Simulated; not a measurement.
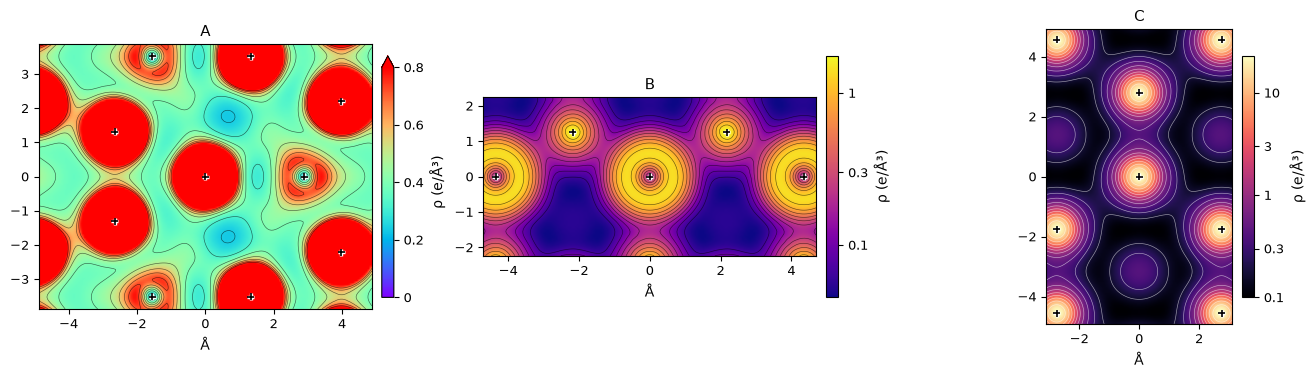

The valence electron density of 3 systems, each on a plane through atoms (crosses mark nuclei in the plane).

All numbers below come from an electronic-structure code, DFT PBEsol, scalar-relativistic, plane waves, PAW.

System 1: BaH2, the (001) plane of the conventional cell. Space group P6₃/mmc; a structure from a database of computed crystals, not necessarily the ambient phase; changed on purpose from its base cell (volume × 0.97, shape and atoms relaxed).

```
CELL_PARAMETERS angstrom
4.35355 0.00000 0.00000
-2.17677 3.77028 0.00000
0.00000 0.00000 5.70207
ATOMIC_POSITIONS crystal
Ba 0.66667 0.33333 0.75000
Ba 0.33333 0.66667 0.25000
H 0.33333 0.66667 0.75000
H 0.66667 0.33333 0.25000
H 0.00000 0.00000 0.50000
H 0.00000 0.00000 0.00000
```

System 2: Re3B, the (100) plane of the conventional cell. Space group Cmcm; changed on purpose from its base cell (volume × 0.91, shape and atoms relaxed); computed pressure about 46 GPa in this cell; computed without spin polarisation.

```
Re B
1.0
     2.79317    0.00000    0.00000
     0.00000    9.04279    0.00000
     0.00000    0.00000    7.03973
Re B
12 4
Direct
  0.00000 0.42608 0.75000
  0.50000 0.92608 0.75000
  0.00000 0.57392 0.25000
  0.50000 0.07392 0.25000
  0.00000 0.13379 0.56351
  0.50000 0.63379 0.56351
  0.00000 0.86621 0.06351
  0.50000 0.36621 0.06351
  0.00000 0.86621 0.43649
  0.50000 0.36621 0.43649
  0.00000 0.13379 0.93649
  0.50000 0.63379 0.93649
  0.00000 0.74609 0.75000
  0.50000 0.24609 0.75000
  0.00000 0.25391 0.25000
  0.50000 0.75391 0.25000
```

System 3: TiSb2, the (110) plane of the conventional cell. Space group I4/mcm; changed on purpose from its base cell (volume × 0.91, shape and atoms relaxed); computed pressure about 12 GPa in this cell; computed without spin polarisation.

```cif
data_structure
_symmetry_space_group_name_H-M 'P 1'
_symmetry_Int_Tables_number 1
_cell_length_a 6.4519
_cell_length_b 6.4519
_cell_length_c 5.4990
_cell_angle_alpha 90.000
_cell_angle_beta 90.000
_cell_angle_gamma 90.000
_cell_volume 228.91
loop_
_atom_site_label
_atom_site_type_symbol
_atom_site_fract_x
_atom_site_fract_y
_atom_site_fract_z
_atom_site_occupancy
Ti1 Ti 0.00000 0.00000 0.25000 1
Ti2 Ti 0.50000 0.50000 0.75000 1
Ti3 Ti 0.00000 0.00000 0.75000 1
Ti4 Ti 0.50000 0.50000 0.25000 1
Sb1 Sb 0.15341 0.65341 0.00000 1
Sb2 Sb 0.65341 0.15341 0.50000 1
Sb3 Sb 0.34659 0.15341 0.00000 1
Sb4 Sb 0.84659 0.65341 0.50000 1
Sb5 Sb 0.84659 0.34659 0.00000 1
Sb6 Sb 0.34659 0.84659 0.50000 1
Sb7 Sb 0.15341 0.34659 0.50000 1
Sb8 Sb 0.65341 0.84659 0.00000 1
```

Q: Which map belongs to which system?

A: Panel A is system 2, Re3B: the plane holds Re and B. Re–B (2.46 Å): ρ at the midpoint is about 0.44 e/Å³. Panel B is system 1, BaH2: the plane holds Ba and H. Ba–H (2.51 Å): ρ is about 0.32 e/Å³ halfway. Panel C is system 3, TiSb2: the plane holds Sb. Sb–Sb (2.80 Å): the density is about 0.42 e/Å³ at the midpoint.

Timing: 3 timed runs behind this (PBEsol fixed-volume relaxation; inputs of 6 to 8 atoms) took 21 s to 2.6 min of wall time each, on 2 threads of AMD EPYC (Zen 3) or Intel Xeon at 2.5 GHz (Skylake/Cascade Lake). Launch command: `dft run input.yaml --threads 2 --pin off --max-ram 5120MiB --backend cpu --events-out ev --progress --plain --runs-dir out`. The hosts were shared, and the program was a development build.
